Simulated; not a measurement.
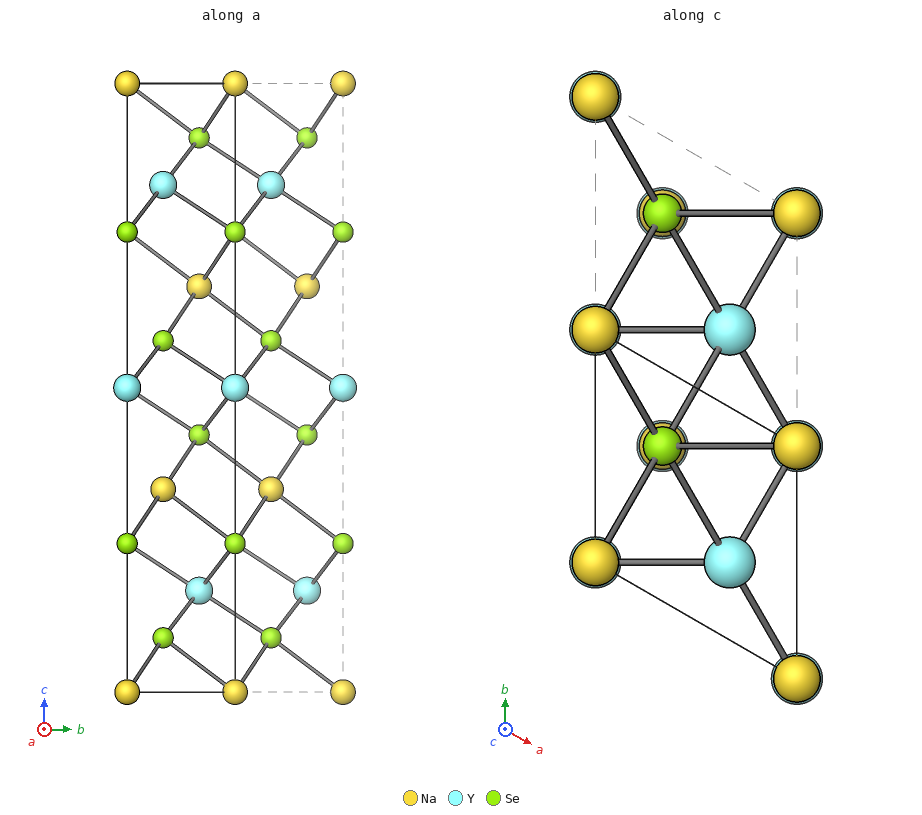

Ball-and-stick drawing of the structure, looking along the a axis and along the c axis. A 1×2×1 array of cells is drawn; the conventional unit cell has the solid edges.

NaYSe$_{2}$, space group R-3m (No. 166), a = 4.12 Å, b = 4.12 Å, c = 20.14 Å, α = 90.00°, β = 90.00°, γ = 120.00°.

Theory: DFT PBE, scalar-relativistic, plane waves, PAW. Numerical settings: an energy cutoff of 420 eV, k-points about 0.20 Å⁻¹ apart, Gaussian smearing of 0.05 eV, no spin polarisation.

**What is the electronic character?**

A semiconductor at this level, with a gap of 1.91 eV on the k-mesh (the true edges may lie between mesh points, so the gap can be somewhat smaller).

**What pressure does the calculation give for this cell?**

The computed pressure is 2.4 GPa (compressed: it would expand). The stress isn't hydrostatic: its largest component is 3.3 GPa in size.

Provenance: a structure listed in the Materials Project. The cell was then strained or its atoms displaced on purpose. The program was used for an electronic-structure calculation on it.

The PBE single point behind this (4 atoms in its input) took 3.8 s of wall time on one thread (processor not recorded). The program was a development build.
